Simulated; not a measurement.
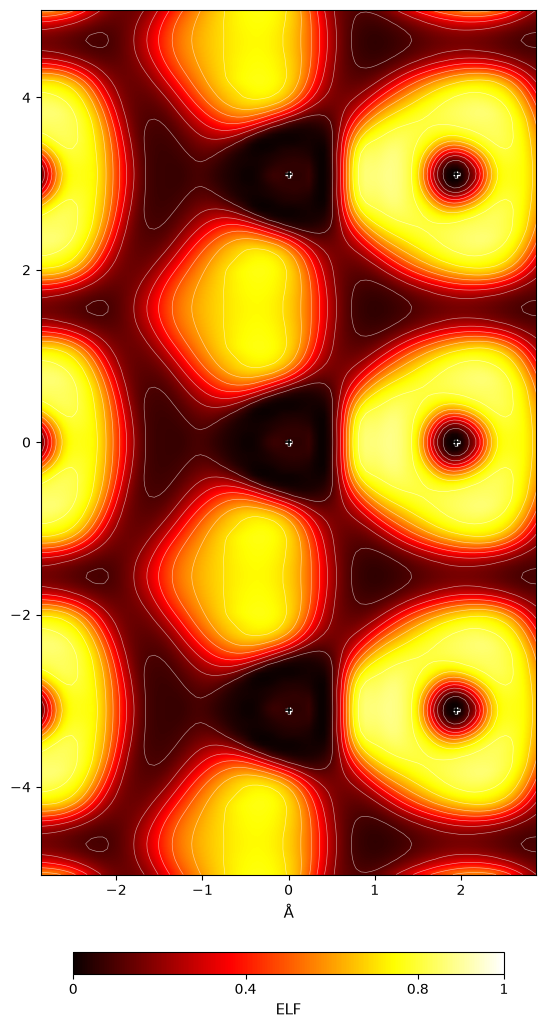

The electron localisation function on a plane through atoms (crosses mark nuclei in the plane).

The calculation used an electronic-structure code, DFT PBE, scalar-relativistic, plane waves, PAW.

Candidates:
A. MgCo$_{3}$C, a = 3.77 Å, b = 3.77 Å, c = 3.77 Å, α = 90.00°, β = 90.00°, γ = 90.00°. Space group Pm-3m; a structure from a database of computed crystals, not necessarily the ambient phase; started from the database_221 prototype, which need not be the ambient phase; spin-polarised.
B. ZnO (slab), a = 3.28 Å, b = 3.28 Å, c = 28.87 Å, α = 90.00°, β = 90.00°, γ = 120.00°. 
C. AlN, a = 3.11 Å, b = 3.11 Å, c = 5.05 Å, α = 90.00°, β = 90.00°, γ = 120.00°. Space group P6₃mc; changed on purpose from its base cell (strain +0.000 along x and y, +0.015 along z, atoms carried along); not relaxed (largest force 0.3 eV/Å).

### Which system is this?

Candidate C: AlN on the (11̄0) plane of the conventional cell, which holds Al and N. Al–N (1.95 Å): the ELF peaks at about 0.90 in the valence shell of N, 0.8 Å from its nucleus, and is about 0.85 at the midpoint.

Wall time of the runs: PBE single point (4 atoms), 4.7 s; PBE cell relaxation (5 atoms), 84 s; PBE relaxation (12 atoms), 8.4 min. They ran on one thread of Arm Neoverse V2. Each time covers all that its run computed. The hosts were shared with other jobs. The program was a development build.
